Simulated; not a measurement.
## Run report: Zr48SiO16, single-point calculation (part 1 of 2)

Zr48SiO16 (defect cell, 65 atoms in the cell), computed with DFT PBE, scalar-relativistic, plane waves, PAW, spin-polarised.

The structure derives from an entry of the Crystallography Open Database.

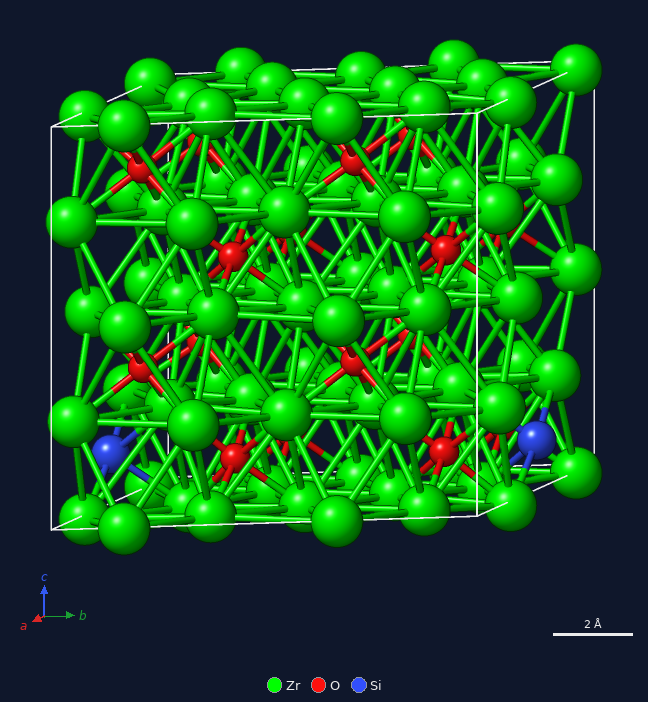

*The structure (ball-and-stick view of the cell of the calculation, seen slightly off an axis). An atom can appear more than once, as a periodic image.*

Results in brief

| quantity | value |
| --- | --- |
| outcome | converged |
| electrons treated | 676 |
| free energy | −210586.5408 eV |
| Fermi energy | 15.043 eV |
| gap on the k-point mesh | none (metallic) |
| net moment of the cell | 0.00 μB |
| integrated absolute moment | 0.00 μB |
| largest force (length of the vector) | 0.026 eV/Å |
| hardware | 8 threads of AMD EPYC (Zen 5), 32 GiB of memory available, shared host |
| wall time | 6.3 min (CPU time 49 min) |
| peak memory | 12 GiB |

Remarks

Notes on the run: no lower state was ruled out. The k-point mesh may be coarse for a cell of this size, so the results may not be converged.

Input file
```yaml
crystal:
  lattice:
    - [11.2344, 0.0, 0.0]
    - [-5.6172, 9.729276, 0.0]
    - [0.0, 0.0, 10.37]
  atoms:
    - { symbol: Zr, position: [0.1755521209, 0.0060260597, -0.0011206287] }
    - { symbol: Zr, position: [0.169195628, 0.0034967098, 0.5031407917] }
    - { symbol: Zr, position: [0.1697277136, 0.4998174999, -0.002897242] }
    - { symbol: Zr, position: [0.1725864824, 0.5014314557, 0.4985072791] }
    - { symbol: Zr, position: [0.6802884879, -0.0085826007, -0.0152019967] }
    - { symbol: Zr, position: [0.6728022089, 0.003079237, 0.4984564988] }
    - { symbol: Zr, position: [0.6745801947, 0.5061937268, -0.0022663297] }
    - { symbol: Zr, position: [0.6748510826, 0.5010298322, 0.4960400346] }
    - { symbol: Zr, position: [0.1696529859, 0.172691463, 0.2492209711] }
    - { symbol: Zr, position: [0.1729109966, 0.1741365084, 0.7478163607] }
    - { symbol: Zr, position: [0.1751629331, 0.6721006674, 0.2473555777] }
    - { symbol: Zr, position: [0.1690576637, 0.6685387494, 0.7430485711] }
    - { symbol: Zr, position: [0.6804683739, 0.1917914132, 0.261131558] }
    - { symbol: Zr, position: [0.6730721995, 0.1729387638, 0.7474941865] }
    - { symbol: Zr, position: [0.6741644655, 0.6706339015, 0.2482715216] }
    - { symbol: Zr, position: [0.6748273593, 0.6767285901, 0.7500571407] }
    - { symbol: Zr, position: [0.0050959429, 0.1725074199, -0.0027411197] }
    - { symbol: Zr, position: [0.0036160734, 0.174348347, 0.4979248794] }
    - { symbol: Zr, position: [0.0003347518, 0.6711454855, -0.0018992059] }
    - { symbol: Zr, position: [0.0040659978, 0.6762368622, 0.4965582965] }
    - { symbol: Zr, position: [0.5108518377, 0.1899110657, -0.0131997791] }
    - { symbol: Zr, position: [0.5017164606, 0.1733344015, 0.4996550555] }
    - { symbol: Zr, position: [0.4985527129, 0.6700031857, -0.0018223382] }
    - { symbol: Zr, position: [0.5014484693, 0.6673739197, 0.5028651488] }
    - { symbol: Zr, position: [0.3170926992, -0.0051523554, 0.2596416622] }
    - { symbol: Zr, position: [0.3324281548, 0.0034646568, 0.7473209695] }
    - { symbol: Zr, position: [0.331156973, 0.4988810763, 0.2488802568] }
    - { symbol: Zr, position: [0.3307770124, 0.5015252465, 0.7470524528] }
    - { symbol: Zr, position: [0.8326861152, 0.0067730844, 0.2463308406] }
    - { symbol: Zr, position: [0.836916757, 0.0036940584, 0.7421605068] }
    - { symbol: Zr, position: [0.8354203092, 0.507454353, 0.2467281976] }
    - { symbol: Zr, position: [0.8294681321, 0.5012490943, 0.7497214369] }
    - { symbol: Zr, position: [0.3312793476, 0.335004691, -0.002632922] }
    - { symbol: Zr, position: [0.330846172, 0.3320207947, 0.4988696824] }
    - { symbol: Zr, position: [0.3173072034, 0.8249952401, -0.0131318232] }
    - { symbol: Zr, position: [0.332207952, 0.8316586907, 0.4987711545] }
    - { symbol: Zr, position: [0.8330564992, 0.328760502, -0.0004569529] }
    - { symbol: Zr, position: [0.8372251948, 0.3363863218, 0.5036060324] }
    - { symbol: Zr, position: [0.8351840323, 0.830817691, -0.000582959] }
    - { symbol: Zr, position: [0.8291204707, 0.8310197576, 0.4962850368] }
    - { symbol: Zr, position: [0.0050914945, 0.3350645536, 0.2488163169] }
    - { symbol: Zr, position: [0.0035747984, 0.3320206092, 0.7481502722] }
    - { symbol: Zr, position: [0.0001144116, 0.8320864064, 0.2477739555] }
    - { symbol: Zr, position: [0.0041658859, 0.8309272464, 0.7494919871] }
    - { symbol: Zr, position: [0.4985745543, 0.3310772004, 0.2473851577] }
    - { symbol: Zr, position: [0.5017885364, 0.3371340629, 0.7432939875] }
    - { symbol: Zr, position: [0.5103211109, 0.8233145495, 0.2590461041] }
    - { symbol: Zr, position: [0.5016491539, 0.8311377118, 0.7465721752] }
    - { symbol: O, position: [0.1683074045, 0.3354197543, 0.1230130812] }
    - { symbol: O, position: [0.1686295012, 0.3355836688, 0.6229763929] }
    - { symbol: O, position: [0.1649161658, 0.8337798963, 0.1232752646] }
    - { symbol: O, position: [0.1689311661, 0.835861347, 0.6231498282] }
    - { symbol: O, position: [0.671830567, 0.3420178121, 0.1232023733] }
    - { symbol: O, position: [0.6693507441, 0.3363657133, 0.623469267] }
    - { symbol: O, position: [0.671323831, 0.8320654786, 0.1227277357] }
    - { symbol: O, position: [0.6690414764, 0.8358326908, 0.6224719593] }
    - { symbol: O, position: [0.3339204221, 0.1702031711, 0.3756462579] }
    - { symbol: O, position: [0.3353059581, 0.1718977858, 0.8704101954] }
    - { symbol: O, position: [0.3349677233, 0.6659358256, 0.3756255824] }
    - { symbol: O, position: [0.3336199497, 0.666286991, 0.8704106514] }
    - { symbol: O, position: [0.838005131, 0.1714688933, 0.3755603913] }
    - { symbol: O, position: [0.8381036626, 0.1691252046, 0.8705355918] }
    - { symbol: O, position: [0.8364464646, 0.6698352048, 0.3740810735] }
    - { symbol: O, position: [0.8364744468, 0.6696217754, 0.8719084104] }
    - { symbol: Si, position: [0.5053373484, 0.0042125661, 0.123155214] }
magnetization:
  spin_polarized: true
basis:
  ecutwfc: 420
  fft_grid_basis: typed
kpoints:
  mp_grid: { grid: [3, 3, 1] }
hamiltonian:
  xc: pbe
  pseudopotentials: { kind: paw }
scf:
  occupations: { method: gaussian, width: 0.05 }
  n_extra_bands: 23
output:
  forces: true
  stress: false
  eigenvalues: true
  bader: false
  write_density: false
  volumetric_format: npy
  populations: true
  band_densities:
    - { e_range: [-0.25, 0.25] }
    - { e_range: [-1.2, 0.0] }
    - { e_range: [0.0, 1.2] }
  dos:
    e_range: [-30, 8]
    de: 0.02
    method: { smearing: { sigma: 0.03, scheme: gaussian } }
    projected: { site_lists: { O: [O], Si: [Si], Zr: [Zr] } }
checkpoint:
  read: start.run
  write: ck
  compress: false
  write_wavefunctions: false
  write_every: 100000
```

Run as:
```bash
dft run input.yaml --threads 8 --pin off --max-ram 16384MiB --backend cpu --events-out ev --progress --plain --runs-dir out
```

Output
```
Warning: checkpoint.read: spin seed differs: saved ca909717812c…, current c398c5e45ed8…; the loaded state replaces the seed-built initial guess (but the starting_ns of a DFT+U solve that opens without the state's occupation matrices), so the run may converge into the producing seed's basin, or, where the symmetry group that follows from this deck's starting moments and starting_ns does not hold the saved magnetisation, lose that magnetisation at its first build. Where atoms have moved since the state was saved, this difference can also decide whether moments are moved with them. A self-consistent run of this deck without the state starts from its starting moments and, under a DFT+U term, its starting_ns
scf.n_extra_bands = 23 over 338 filled bands (N_el = 676.0): the run solves 361 bands
Engine: dft, x86_64-unknown-linux-gnu
Pseudopotentials: kind: paw
Pseudopotential: Zr, paw, valence charge 12, recommended cutoff 420 eV (normal), Zr.paw
Pseudopotential: O, paw, valence charge 6, recommended cutoff 420 eV (normal), O.paw
Pseudopotential: Si, paw, valence charge 4, recommended cutoff 420 eV (normal), Si.paw
Functional definition: PBE
  parameter kappa = 0.804
  parameter beta = 0.06672455060314922
  exchange = pbe_x(kappa = kappa, mu = beta*pi^2/3)
  correlation = pbe_c(beta = beta)
Crystal: 65 atoms, lattice volume = 1133.468 Å³
Basis set: ecut = 420 eV, 22217 PW (Γ), exchange–correlation on 160×160×144 points (8 copies of the dense FFT grid, shifted against one another)
Bands: 361, of which v1, the nominal top of the filled ones, is band 338 counted from 1 (337 counted from 0)
Symmetry: 1 space group operations
Space group: P1 (ITA 1), of the structure as read, at distance tolerance 1.0e-4 Å
k-points: 5 of 9 (time reversal used)
Non-local potential: Zr, projectors of the file, l = 0: 3, l = 1: 2, l = 2: 2, l = 3: 2
Non-local potential: O, projectors of the file, l = 0: 2, l = 1: 2, l = 2: 1
Non-local potential: Si, projectors of the file, l = 0: 2, l = 1: 2, l = 2: 2
PAW form: soft (Blöchl's): semilocal exchange-correlation on the pseudo side does not see the compensation charge
PAW one-centre angular grid: Zr, 590 points (default); XC on 64 Gauss nodes
PAW one-centre angular grid: O, 110 points (default); XC on 64 Gauss nodes
PAW one-centre angular grid: Si, 110 points (default); XC on 64 Gauss nodes
Initial density: read from a saved state, or passed on in memory by an earlier SCF of this step, an earlier step, the calling program or the single point that the run made first
Stability of the state it starts from, as read at its close in the collinear treatment: not read negative (Ritz values of 1 − χ₀K, real part plus size of imaginary part, from 1.1 to 1.2, by its mixing steps under no symmetry); its run was given moments
Initial wavefunctions: pseudopotential atomic-orbital guess
Functional: x = pbe(κ = 0.804, μ = 0.2195149727645171), c = pbe(β = 0.06672455060314922)
iter 1 solved again at ethr=3.35e-7 eV; its pass at ethr=3.10e-3 eV (dr2=2.27e-3 eV) is discarded
SCF iter   1: F=—  HF=-210586.539048 eV  |F-HF|=—  |Δ(HF+E_count)|=         —  Δρ=8.76e-7 (↑8.76e-7 ↓8.68e-7)  dr2=3.76e-8  dr2_m=5.53e-11  M=0.000 μB ∫|m|=0.000 μB  β_m=0.30  ethr=3.35e-7  ⟨swp⟩=3.0  Hψ=23278  notcnv=0
eigensolver tolerance schedule: the retry pair's looser diagonalisation over-reported the residual by 60284.97 of it (diagonalisation noise at an unbounded share of the residual, at the tolerance the schedule requests for it); recorded, not acted on — ethr = c·dr2/N_el stays at c = 1.0e-1
preconditioner: auto → Kerker (q_TF=auto, 2.503 Å⁻¹)  [metal: Δε(μ)=0.027 eV  Ē_g=4.027 eV  σ=0.050 eV  W_gap=0.30  n_scr=302 (ndim 8)  ℏωp=17.8 eV  f_vac=0.000  D(μ)=55.88/eV (n_scr^D=524)]
spin=Collinear: Kerker preconditioning applied to the charge; magnetization (m = ρ↑ − ρ↓) channel mixes plain (no charge-response kernel on spin).
SCF iter   2: F=—  HF=-210586.540752 eV  |F-HF|=—  |Δ(HF+E_count)|=   1.70e-3  Δρ=3.60e-7 (↑3.60e-7 ↓3.56e-7)  dr2=7.03e-9  dr2_m=4.17e-11  M=0.000 μB ∫|m|=0.000 μB  β_m=0.34  ethr=5.56e-12  ⟨swp⟩=8.6  Hψ=15218  notcnv=0
SCF iter   3: F=-210586.540752 eV  HF=-210586.540752 eV  |F-HF|=1.51e-9  |Δ(HF+E_count)|=  3.49e-10  Δρ=2.46e-7 (↑2.46e-7 ↓2.40e-7)  dr2=3.17e-9  dr2_m=3.09e-11  M=0.000 μB ∫|m|=0.000 μB  ethr=1.04e-12  ⟨swp⟩=1.0  Hψ=8604  notcnv=0
SCF 1 converged in 3 iterations: F = -210586.540752 eV  dr2 = 3.17e-9
  greatest PAW one-centre occupation: 0.996 electrons in one spin orbital (limit 2), on the Zr atom at site 47 (counted from 0), in its partial waves of l = 0
NSCF: frozen V_eff on 5 k-points
SCF converged after 3 iterations
Stability not told: the check came to no verdict; the value that it reports is 3.9e-1 (residual 4.8e-4): no lower mode is shown, and none is ruled out
Magnetization: 0.0000 μB (338.0000 up, 338.0000 down)
Absolute magnetization: 0.0001 μB (∫|ρ↑−ρ↓|, with the PAW one-centre terms)
Spin contamination: 0.0000 ħ² per cell (⟨S²⟩ above its minimum at these occupations)
Per-site moments (μB) at R_I (Å): [(1.0205163948831942e-6, 0.9337444409511394), (-6.443905393490228e-7, 0.9306361996248491), (-1.2863325783026616e-7, 0.930339591609294), (-8.855666208781663e-7, 0.9219894768859126), (9.26678326826373e-7, 0.9217821735677011), (-6.078917793250598e-8, 0.9321607045232827), (2.945806890362421e-7, 0.9259449222146567), (-7.187214473684659e-7, 0.9268764764350337), (8.774593568496674e-7, 0.9299938772748014), (-6.671275053649766e-7, 0.9215649023945285), (2.2468199953008492e-8, 0.9335271210112162), (-7.879487737493459e-7, 0.92992213655365), (-1.9842031855476014e-7, 0.9220628752819426), (-1.5085509747168648e-6, 0.931882141522359), (1.1022094630414664e-6, 0.9262788999482973), (-5.687082737952831e-7, 0.9266048705973222), (5.04336684030337e-7, 0.9275727274537704), (-5.009646632236831e-7, 0.9235417892618258), (5.593908992503392e-7, 0.928234608925345), (-4.6723769296346275e-7, 0.925044588323024), (1.7388032034016048e-6, 0.9212706206308785), (4.7615301499867616e-7, 0.9316047080084916), (1.5458353654982527e-6, 0.9327587531087338), (-5.911288399355704e-7, 0.931717749487774), (9.965893822005032e-7, 0.9215841496949329), (-4.3902230161270176e-7, 0.9332640446125305), (1.0353824848431858e-6, 0.9282086386715122), (-2.9116447141140786e-7, 0.922794457742131), (-5.561237050303215e-7, 0.9326842816734364), (-1.4063535072964171e-8, 0.9312932868633267), (5.648307046257707e-7, 0.9270803794189766), (-3.3908659312312003e-7, 0.926135376926177), (1.1180260475126712e-6, 0.9277491741032111), (-3.9481422563641746e-7, 0.9225318970168006), (-5.9027780300979354e-8, 0.9221804274339), (-6.485752348494924e-7, 0.9331215697079012), (2.8248385011559475e-6, 0.932554852230148), (-3.984781553081388e-7, 0.9316881248473526), (9.511862492768174e-7, 0.9269751171531576), (-3.153342046807631e-7, 0.9261322326800668), (1.0609244770491616e-6, 0.9276056549100558), (-3.6681278870125534e-7, 0.9236238767296111), (1.0599948692662999e-6, 0.9278787558274947), (-2.5494238780608795e-8, 0.925200067255849), (-1.6592320482233254e-7, 0.9328386737353777), (-3.074814141106337e-7, 0.931920820329416), (-7.93099379384071e-7, 0.9210247817917924), (-1.4083929098188415e-6, 0.9312117772904731), (-9.457876662631977e-8, 0.9275727274537704), (1.2146130520392625e-7, 0.9261924592209433), (-5.848398707866258e-11, 0.9278787558274947), (9.066754795987693e-8, 0.9263681770661192), (-7.350668534395712e-8, 0.9259449222146567), (7.83982953770753e-8, 0.9268904522184296), (3.235055660537758e-8, 0.9263273087476126), (1.115725485800198e-7, 0.9266755583539138), (-5.682213645342049e-8, 0.9215841496949329), (-1.4042914631147363e-8, 0.9212706206308785), (4.6827941738660784e-8, 0.9210247817917924), (1.0295652259399448e-7, 0.9221804274339), (-5.798783402108951e-8, 0.9220628752819426), (1.2951252299414125e-8, 0.9217821735677011), (1.8078445454880626e-8, 0.925044588323024), (-5.717489478502438e-9, 0.925200067255849), (9.228404250212563e-7, 1.0281891139082353)]
Free energy (F): -210586.540752 eV
Harris-Foulkes:  -210586.540752 eV  (|F-HF|=1.51e-9)
Internal energy: -210586.470903 eV  (E = F + TS)
E sigma→0 (E₀):  -210586.505828 eV
Entropy (-TS):   -0.069849 eV (-1.075 meV/atom)
Fermi energy:    15.042753 eV
--- Per-component energies (eV) ---
  E_band       = -3740.508607
  E_kinetic    = 18933.980691
  E_local      = -34599.023077  (includes V_loc(G=0)·N_el)
  E_nonlocal   = 4622.599188
  E_hartree    = 11255.318088
  E_xc         = -9039.724575
  E_vxc        = -10779.271634  (∫ρ·V_xc dr)
  E_paw        = -144834.138718  (= ΣΔE_a)
  E_vpaw       = -4429.470915  (= ΣTr[D̂ρ^β])
  E_aug_tail   = 0.040246  (compensation charges beyond the density's cutoff)
  E_ewald      = -56925.522747
  E_smearing   = -0.069849  (= −TS)
  E_closure    = -0.000000  (closes the sum)
  Σ components = -210586.540752   (vs F -210586.540752, Δ=0.00e0)
```
